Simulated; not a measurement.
# What a change does: single-point calculation on WSe2

System: WSe2 (P-6m2, 3 atoms in the cell).
Method of run 1: DFT LDA, scalar-relativistic, plane waves, PAW, no spin polarisation.

The structure derives from a Materials Project entry. Text and figures count atoms from 1; the logs count them from 0 in places.

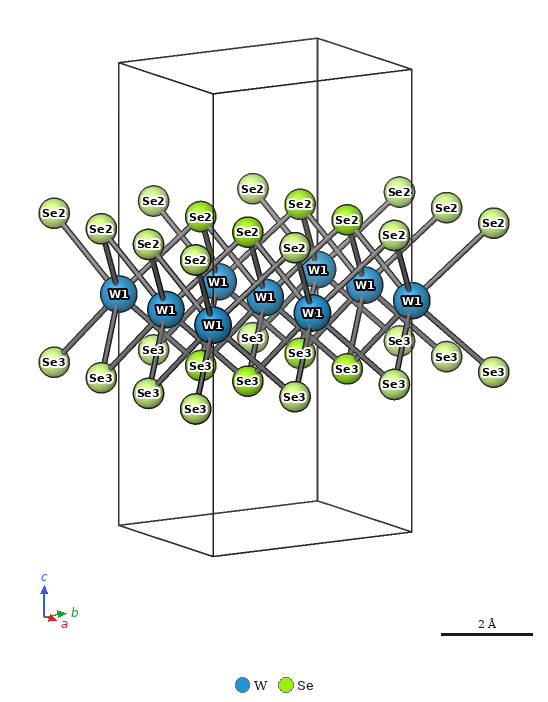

The structure as given in the input (ball-and-stick view of the 2 × 2 repeat of the cell, with the vacuum cut short, seen slightly off an axis; neighbours outside the cell are drawn fainter; atoms are numbered from 1 in the order of the input). An atom can appear more than once, as a periodic image. Near neighbours in the periodic cell (some may lie outside the picture): W has 6 Se at 2.54 Å; Se has 3 W at 2.54 Å.

The input, run 1:
```yaml
crystal:
  lattice:
    - [3.3179375931, 0.0, 0.0]
    - [-1.6589687966, 2.8734182438, 0.0]
    - [0.0, 0.0, 16.65814242]
  atoms:
    - { symbol: W, position: [0.0, 0.0, 0.0] }
    - { symbol: Se, position: [0.3333333333, 0.6666666667, 0.09978652] }
    - { symbol: Se, position: [0.3333333333, 0.6666666667, 0.90021348] }
basis:
  ecutwfc: 420
kpoints:
  mp_grid: { grid: [12, 12, 2] }
hamiltonian:
  xc: lda
scf:
  occupations: { method: gaussian, width: 0.05 }
output:
  forces: true
  stress: true
  eigenvalues: true
  write_density: true
  write_potential: true
  elf: true
  volumetric_format: npy
```

Command:
```bash
dft run input.yaml --threads 2 --pin off --max-ram 5120MiB --backend cpu --events-out ev --progress --plain --runs-dir out
```

Hardware: 2 threads of Intel Xeon (Granite Rapids), 32 GiB of memory available, shared host.

Output, shortened to warnings, some set-up lines, iterations and results (run 1):
```
WARN: The output density's exchange-correlation potential varies sharply where the density is thin. Do not read a vacuum level from v_tot or v_xc, or from such a field of the output density. On a cell that repeats whose density bears no net charge and no dipole along the vacuum's axis use v_es (v_loc + v_h of the components); under efield.dipole_correction with no amplitude use v_es + v_field, …
Basis set: ecut = 420 eV, 3163 PW (Γ)
Symmetry: 12 space group operations
k-points: 38 of 288 (time reversal used)
Initial density: superposition of atomic densities (neutral atoms: chi_scale 0, normalization atom), corrected by the library's trained network
[...]
SCF iter   1: F=—  HF=-20898.015938 eV  |F-HF|=—  |Δ(HF+E_count)|=         —  Δρ=4.37e-3  dr2=3.62e-2  ethr=1.77e-3  ⟨swp⟩=8.4  Hψ=5034  notcnv=0
SCF iter   2: F=—  HF=-20898.013861 eV  |F-HF|=—  |Δ(HF+E_count)|=   2.08e-3  Δρ=2.76e-3  dr2=1.46e-2  ethr=7.87e-5  ⟨swp⟩=2.3  Hψ=1813  notcnv=0  defer=38
SCF iter   3: F=—  HF=-20898.012413 eV  |F-HF|=—  |Δ(HF+E_count)|=   1.45e-3  Δρ=1.48e-3  dr2=1.98e-3  ethr=3.17e-5  ⟨swp⟩=2.0  Hψ=1420  notcnv=0  defer=38
SCF iter   4: F=—  HF=-20898.012713 eV  |F-HF|=—  |Δ(HF+E_count)|=   3.00e-4  Δρ=3.96e-4  dr2=1.08e-4  ethr=4.31e-6  ⟨swp⟩=2.0  Hψ=1329  notcnv=0  defer=38
SCF iter   5: F=—  HF=-20898.012776 eV  |F-HF|=—  |Δ(HF+E_count)|=   6.34e-5  Δρ=6.92e-5  dr2=8.77e-6  ethr=2.35e-7  ⟨swp⟩=2.0  Hψ=1857  notcnv=0  defer=38
SCF iter   6: F=—  HF=-20898.012717 eV  |F-HF|=—  |Δ(HF+E_count)|=   5.88e-5  Δρ=1.83e-5  dr2=1.93e-6  ethr=1.91e-8  ⟨swp⟩=2.0  Hψ=1836  notcnv=0  defer=38
SCF iter   7: F=-20898.012717 eV  HF=-20898.012717 eV  |F-HF|=4.39e-9  |Δ(HF+E_count)|=   5.57e-7  Δρ=5.30e-6  dr2=9.87e-8  ethr=2.17e-10  ⟨swp⟩=16.3  Hψ=9321  notcnv=0
SCF 1 converged in 7 iterations: F = -20898.012717 eV  dr2 = 9.87e-8
WARN: The output density's exchange-correlation potential varies sharply where the density is thin. Do not read a vacuum level from v_tot or v_xc, or from such a field of the output density. On a cell that repeats whose density bears no net charge and no dipole along the vacuum's axis use v_es …
SCF converged after 7 iterations
Free energy (F): -20898.012717 eV
Harris-Foulkes:  -20898.012717 eV  (|F-HF|=4.39e-9)
Internal energy: -20898.012717 eV  (E = F + TS)
E sigma→0 (E₀):  -20898.012717 eV
Fermi energy:    2.135948 eV
--- Per-component energies (eV) ---
  E_band       = -1359.942114
  E_kinetic    = 689.814499
  E_local      = -32105.133794  (includes V_loc(G=0)·N_el)
  E_nonlocal   = -1170.820975
[...]
```

For run 2 the input was changed thus:
```diff
+  ecutrho_ratio: 12
+  convergence: { dr2_threshold: 1.0e-11 }
-  write_density: true
-  write_potential: true
-  elf: true
-  volumetric_format: npy
+magnetization:
+  spin_polarized: true
```

How does run 2 compare with run 1?

With the same functional and potentials, run 2 lies 0.01 meV per atom higher (other lines of the input change too). With spin allowed, the absolute moment of the cell comes to 0.00 μB. No starting moments were typed, and not all magnetic orders were tried. The SCF takes 13 iterations against 7. On the same kind of shared host run 2 took about 1.5 times as long.

Output, shortened to warnings, some set-up lines, iterations and results (run 2):
```
Basis set: ecut = 420 eV, 3163 PW (Γ)
Symmetry: 12 space group operations
k-points: 38 of 288 (time reversal used)
Initial density: superposition of atomic densities (neutral atoms: chi_scale 0, normalization atom)
[...]
SCF iter   1: F=—  HF=-20898.356064 eV  |F-HF|=—  |Δ(HF+E_count)|=         —  Δρ=1.04e-2 (↑1.04e-2 ↓1.04e-2)  dr2=1.08e0  dr2_m=0.00e0  M=0.000 μB ∫|m|=0.000 μB  β_m=0.30  …
SCF iter   2: F=—  HF=-20896.466881 eV  |F-HF|=—  |Δ(HF+E_count)|=    1.89e0  Δρ=1.43e-2 (↑1.33e-2 ↓1.43e-2)  dr2=3.09e-1  dr2_m=2.19e-1  M=1.338 μB ∫|m|=1.349 μB  …
SCF iter   3: F=—  HF=-20898.002398 eV  |F-HF|=—  |Δ(HF+E_count)|=         —  Δρ=1.44e-2 (↑1.44e-2 ↓1.26e-2)  dr2=4.26e-1  dr2_m=1.92e-1  M=0.000 μB ∫|m|=0.160 μB  β_m=0.30  …
SCF iter   4: F=—  HF=-20897.993821 eV  |F-HF|=—  |Δ(HF+E_count)|=   8.58e-3  Δρ=1.02e-2 (↑1.02e-2 ↓9.04e-3)  dr2=1.81e-1  dr2_m=9.83e-2  M=0.000 μB ∫|m|=0.123 μB  β_m=0.62  …
SCF iter   5: F=—  HF=-20898.012173 eV  |F-HF|=—  |Δ(HF+E_count)|=   1.84e-2  Δρ=1.02e-3 (↑1.02e-3 ↓9.68e-4)  dr2=1.61e-3  dr2_m=1.02e-3  M=0.000 μB ∫|m|=0.027 μB  β_m=0.69  …
SCF iter   6: F=—  HF=-20898.012759 eV  |F-HF|=—  |Δ(HF+E_count)|=         —  Δρ=1.51e-4 (↑1.51e-4 ↓1.51e-4)  dr2=2.62e-4  dr2_m=0.00e0  M=0.000 μB ∫|m|=0.000 μB  β_m=0.69  …
SCF iter   7: F=—  HF=-20898.012786 eV  |F-HF|=—  |Δ(HF+E_count)|=   2.72e-5  Δρ=1.43e-4 (↑1.43e-4 ↓1.43e-4)  dr2=3.61e-4  dr2_m=0.00e0  M=0.000 μB ∫|m|=0.000 μB  β_m=0.59  …
SCF iter   8: F=—  HF=-20898.012743 eV  |F-HF|=—  |Δ(HF+E_count)|=   4.36e-5  Δρ=6.35e-5 (↑6.35e-5 ↓6.35e-5)  dr2=7.07e-5  dr2_m=0.00e0  M=0.000 μB ∫|m|=0.000 μB  β_m=0.57  …
SCF iter   9: F=—  HF=-20898.012741 eV  |F-HF|=—  |Δ(HF+E_count)|=   1.46e-6  Δρ=2.37e-5 (↑2.37e-5 ↓2.37e-5)  dr2=5.20e-6  dr2_m=0.00e0  M=0.000 μB ∫|m|=0.000 μB  β_m=0.62  …
SCF iter  10: F=—  HF=-20898.012745 eV  |F-HF|=—  |Δ(HF+E_count)|=   3.09e-6  Δρ=4.20e-6 (↑4.20e-6 ↓4.20e-6)  dr2=2.69e-7  dr2_m=0.00e0  M=0.000 μB ∫|m|=0.000 μB  β_m=0.70  …
SCF iter  11: F=—  HF=-20898.012688 eV  |F-HF|=—  |Δ(HF+E_count)|=   5.66e-5  Δρ=1.10e-6 (↑1.10e-6 ↓1.10e-6)  dr2=1.38e-8  dr2_m=0.00e0  M=0.000 μB ∫|m|=0.000 μB  β_m=0.83  …
SCF iter  12: F=—  HF=-20898.012688 eV  |F-HF|=—  |Δ(HF+E_count)|=   6.66e-9  Δρ=1.53e-7 (↑1.53e-7 ↓1.53e-7)  dr2=2.55e-10  dr2_m=0.00e0  M=0.000 μB ∫|m|=0.000 μB  β_m=0.92  …
SCF iter  13: F=-20898.012688 eV  HF=-20898.012688 eV  |F-HF|=3.64e-12  |Δ(HF+E_count)|=  1.31e-10  Δρ=3.58e-8 (↑3.58e-8 ↓3.58e-8)  dr2=9.71e-12  dr2_m=0.00e0  M=0.000 μB …
SCF 1 converged in 13 iterations: F = -20898.012688 eV  dr2 = 9.71e-12
SCF converged after 13 iterations
Magnetization: 0.0000 μB (23.0000 up, 23.0000 down)
Absolute magnetization: 0.0000 μB (∫|ρ↑−ρ↓|)
Spin contamination: 0.0000 ħ² per cell (⟨S²⟩ above its minimum at these occupations)
Per-site moments (μB) at R_I (Å): [(0.0, 1.0462118879851332), (0.0, 1.0462118879851332), (0.0, 1.0462118879851332)]
Free energy (F): -20898.012688 eV
Harris-Foulkes:  -20898.012688 eV  (|F-HF|=3.64e-12)
Internal energy: -20898.012688 eV  (E = F + TS)
E sigma→0 (E₀):  -20898.012688 eV
Fermi energy:    2.136421 eV
--- Per-component energies (eV) ---
  E_band       = -1359.929643
  E_kinetic    = 689.813136
  E_local      = -32105.114297  (includes V_loc(G=0)·N_el)
  E_nonlocal   = -1170.826299
  E_hartree    = 15683.494710
  E_xc         = -472.608688
  E_vxc        = -436.442160  (∫ρ·V_xc dr)
  E_paw        = -11964.147556  (= ΣΔE_a)
  E_vpaw       = 295.650693  (= ΣTr[D̂ρ^β])
  E_aug_tail   = 0.000004  (compensation charges beyond the density's cutoff)
  E_ewald      = 8436.658425
  E_core_change = 4.717877  (= ΣΔE_core)
  E_smearing   = -0.000000  (= −TS)
  E_closure    = 0.000000  (closes the sum)
  Σ components = -20898.012688   (vs F -20898.012688, Δ=0.00e0)
--- Forces (eV/Å), atoms counted from 1 ---
  atom   1  W      0.00000000    -0.00000000     0.00000000
  atom   2  Se    -0.00000000     0.00000000    -0.42177048
  atom   3  Se    -0.00000000     0.00000000     0.42177048
  max |Σ_I F_I| component: 2.31e-17 eV/Å
--- Stress (GPa, compression-positive) ---
       -2.402743       0.000000      -0.000000
        0.000000      -2.402743       0.000000
       -0.000000       0.000000      -1.414647
  P = ⅓ Tr σ = -2.0734 GPa (-20.734 kbar)
```

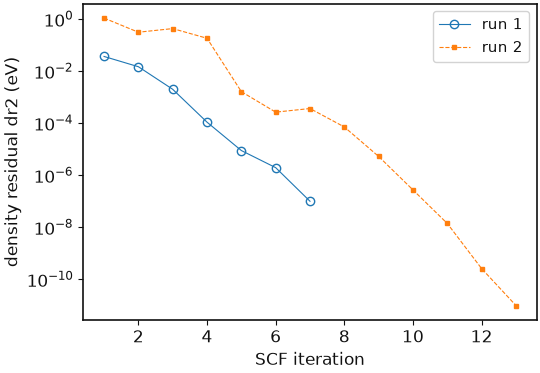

Convergence of the two runs: density residual dr2 against the SCF iteration. Run 1 takes 7 iterations in all, and run 2 takes 13.

The two runs side by side:

```tsv
quantity	run 1	run 2
outcome	converged	converged
free energy per atom (eV)	−6966.0042	−6966.0042
gap on the mesh (eV)	1.51	1.51
pressure (GPa)	−2.07	−2.07
largest force (eV/Å)	0.422	0.422
SCF iterations	7	13
irreducible k-points	38	38
plane waves at Γ	3163	3163
net moment of the cell (μB)	–	0.00
absolute moment of the cell (μB)	–	0.00
wall time (shared host)	4.2 s	6.5 s
```

For both runs: Spin–orbit coupling is left out, which matters for W. For run 1: Warnings: the exchange-correlation potential is rough where the density is thin. For run 2: Warnings: spin is on but no starting moments are given.
